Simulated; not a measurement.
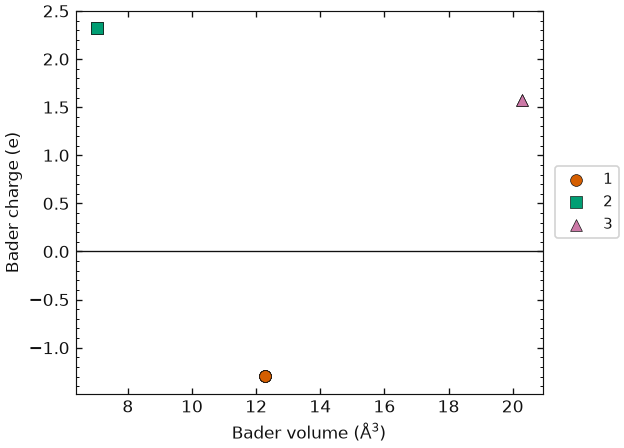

Bader charges of the atoms (positive: electrons lost), against the volumes of their basins.

System: BaTiO₃, space group Pm-3m, 10 atoms in the cell, a database entry, rescaled; a = 8.01 Å, b = 4.00 Å, c = 4.00 Å, α = 90.00°, β = 90.00°, γ = 90.00°.

Level of theory: DFT with r2SCAN, PAW plane waves, spin-polarised, 3×6×6 k mesh, 500 eV cutoff.

> Which number is which element?

1 is O; 2 is Ti; 3 is Ba. The Bader charges are Ti +2.32 e, Ba +1.58 e and O −1.30 e.

The run started without moments.

Run time: the run behind this (10 atoms in its input) took 58 s (wall time) on 2 threads (processor not recorded). The program was a development build.
